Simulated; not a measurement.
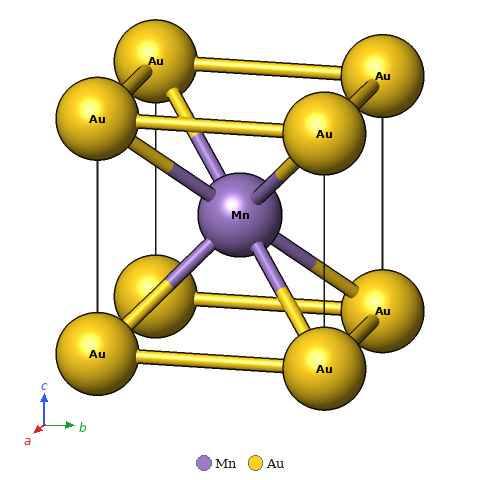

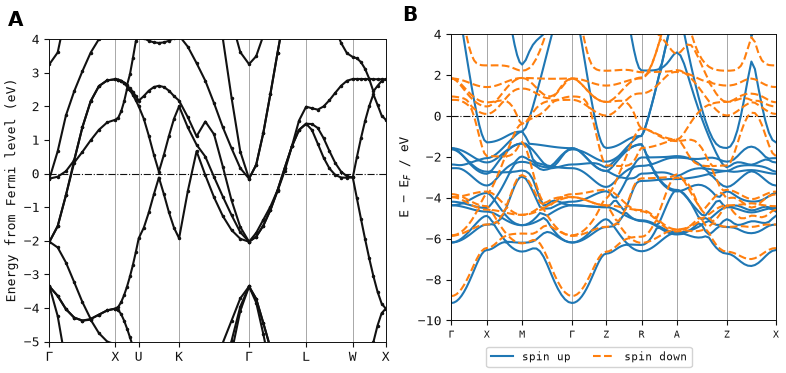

The first picture shows a structure, the second two computed band structures of different materials (energies from the Fermi level, put mid-gap where there is a gap). The structure was calculated with DFT, PBE, PAW with the program's default frozen-core files, scalar-relativistic, spin-polarised.

Which plot belongs to the structure shown?

B. The structure is MnAu, space group P4/mmm (No. 123), 2 atoms in the cell, and the calculation gives a metal. The other plot: A is NbN, space group Fm-3m (No. 225), 2 atoms in the cell (PBE, metal).

Timing: of two timed runs behind this (inputs of 2 atoms), the shorter took 13 s of wall time and the longer 28 s, on one thread of Arm Neoverse V1 or Arm Neoverse V2. The hosts were shared, and the program was a development build.
